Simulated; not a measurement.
**Si$_{31}$Pb (cell with a defect): density, localisation and related maps**

Input

```
crystal:
  lattice:
    - [-5.433834161, 5.433834161, -5.433834161]
    - [5.433834161, -5.433834161, -5.433834161]
    - [-5.433834161, -5.433834161, 5.433834161]
  atoms:
    - { symbol: Pb, position: [0.0017742486, 0.507067882, 0.7553996088] }
    - { symbol: Si, position: [0.75, 0.5, 0.0] }
    - { symbol: Si, position: [0.5, 0.5, 0.25] }
    - { symbol: Si, position: [0.25, 0.25, 0.75] }
    - { symbol: Si, position: [0.25, 0.5, 0.5] }
    - { symbol: Si, position: [0.0, 0.25, 0.0] }
    - { symbol: Si, position: [0.75, 0.25, 0.25] }
    - { symbol: Si, position: [0.5, 0.0, 0.75] }
    - { symbol: Si, position: [0.5, 0.25, 0.5] }
    - { symbol: Si, position: [0.25, 0.0, 0.0] }
    - { symbol: Si, position: [0.0, 0.0, 0.25] }
    - { symbol: Si, position: [0.75, 0.75, 0.75] }
    - { symbol: Si, position: [0.75, 0.0, 0.5] }
    - { symbol: Si, position: [0.5, 0.75, 0.0] }
    - { symbol: Si, position: [0.25, 0.75, 0.25] }
    - { symbol: Si, position: [0.0, 0.75, 0.5] }
    - { symbol: Si, position: [0.2599463391, 0.7564984139, 0.0170772475] }
    - { symbol: Si, position: [0.0, 0.75, 0.25] }
    - { symbol: Si, position: [0.75, 0.75, 0.5] }
    - { symbol: Si, position: [0.5, 0.5, 0.0] }
    - { symbol: Si, position: [0.5, 0.75, 0.75] }
    - { symbol: Si, position: [0.25, 0.5, 0.25] }
    - { symbol: Si, position: [0.0036291093, 0.5000474258, 0.5164604919] }
    - { symbol: Si, position: [0.75, 0.25, 0.0] }
    - { symbol: Si, position: [0.7533181986, 0.5075737477, 0.7551983836] }
    - { symbol: Si, position: [0.5, 0.25, 0.25] }
    - { symbol: Si, position: [0.25, 0.25, 0.5] }
    - { symbol: Si, position: [0.0, 0.0, 0.0] }
    - { symbol: Si, position: [-0.0015906139, 0.2508228348, 0.7487652323] }
    - { symbol: Si, position: [0.75, 0.0, 0.25] }
    - { symbol: Si, position: [0.5, 0.0, 0.5] }
    - { symbol: Si, position: [0.25, 0.0, 0.75] }
  host:
    lattice:
      - [0.0, 2.7169170805, 2.7169170805]
      - [2.7169170805, 0.0, 2.7169170805]
      - [2.7169170805, 2.7169170805, 0.0]
    atoms:
      - { symbol: Si, position: [0.25, 0.25, 0.25] }
      - { symbol: Si, position: [0.0, 0.0, 0.0] }
basis:
  ecutwfc: 420
  xc_grid: 2
kpoints:
  mp_grid: { grid: [3, 3, 3], shift: [0.0, 0.0, 0.0] }
hamiltonian:
  xc: pbesol
scf:
  occupations: { method: gaussian, width: 0.02 }
output:
  forces: true
  stress: false
  eigenvalues: true
  charged_corrections:
    defect_position: [0.0, 0.5, 0.75]
    epsilon: [[13.2922, 0.0, 0.0], [0.0, 13.2922, 0.0], [0.0, 0.0, 13.2922]]
  write_density: true
  write_potential: true
  elf: true
  volumetric_format: npy
relax:
  adjacent_minimum: "off"
  f_tol: 0.025
  max_steps: 45
```

Launched as:

```sh
dft run input.yaml --threads 4 --pin off --max-ram 10240MiB --backend cpu --events-out ev --progress --plain --runs-dir out
```

The fields are those of the run's last geometry, not of the input's.

Method: DFT PBEsol, scalar-relativistic, plane waves, PAW.

In a PAW calculation such maps are meaningful between the atoms, not at the nuclei.

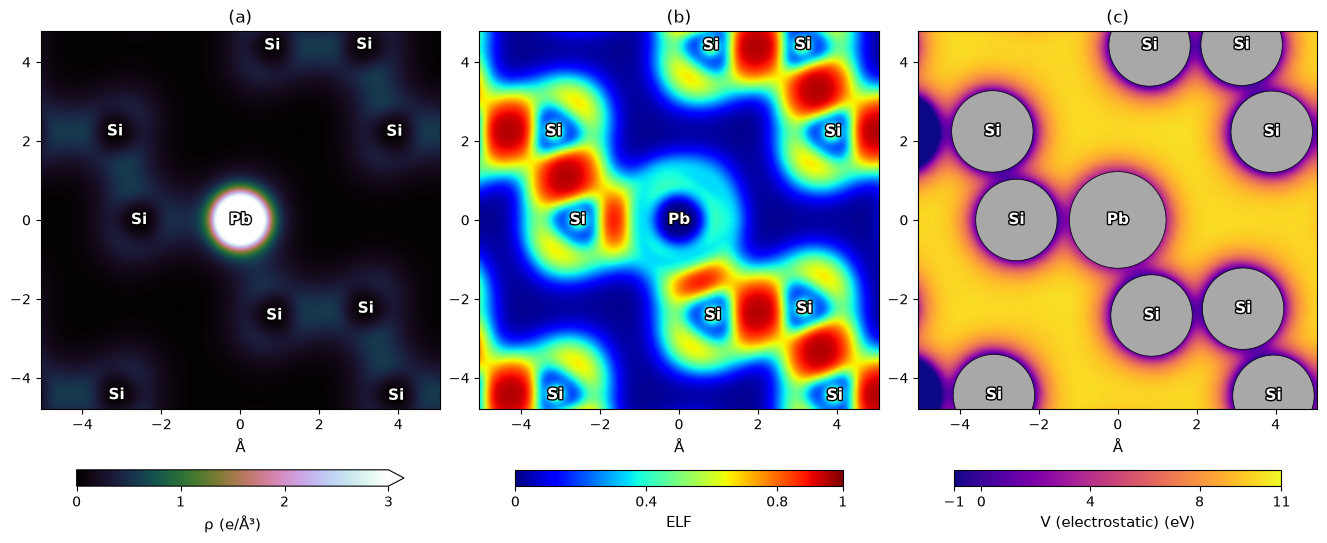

Figure 1. (a) valence pseudo-density; (b) ELF; (c) electrostatic potential energy of an electron on the (010) plane of the calculation cell. Grey discs cover the atomic cores in the potential map.

**What do the fields say about this system?**

Atoms in the plane: Pb and Si. Si–Si (2.33 Å): the density is about 0.58 e/Å³ at the midpoint; the ELF peaks at about 0.95 between the atoms, as expected for a shared electron pair. Si–Pb (2.57 Å): the density is about 0.49 e/Å³ at the midpoint; the ELF peaks at about 0.90 in the valence shell of Si, 0.9 Å from its nucleus, and is about 0.60 at the midpoint. Between the atoms the lowest density in this plane is 0.02 e/Å³. Outside the cores the potential energy rises away from the atoms and is highest about 2.3 Å from the nearest atoms; its zero is arbitrary.

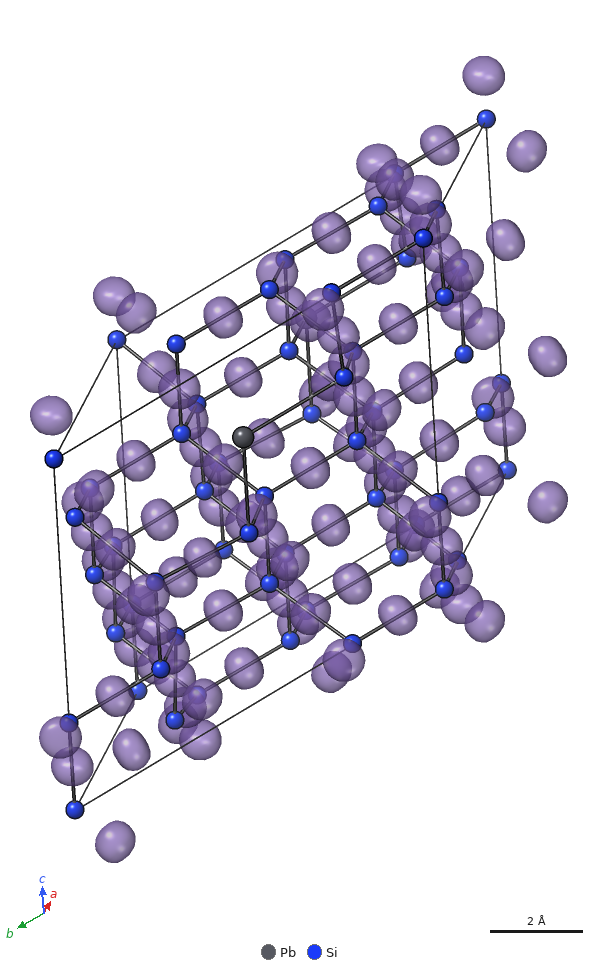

Figure 2. Isosurface of the ELF at 0.9 (purple), seen at an oblique angle. Core shells and regions of very low density are left out. Sticks mark near contacts.

**What do the ELF domains correspond to?**

The ELF exceeds this value in 60 regions between bonded Si–Si atoms (shared pairs), counted in one cell of 32 atoms. Regions shared between cells count once.

**Does the calculation make it a metal, or give it a gap?**

It is gapped, with a Kohn–Sham gap of 0.26 eV at the computed k-points, an upper bound to the gap of this method.

Run time: the PBEsol relaxation behind this (32 atoms in its input) took 2.2 min of wall time on 4 threads of Arm Neoverse V2, with a peak memory of 1.9 GiB. The machine was shared, so the time is rough. The program was a development build.
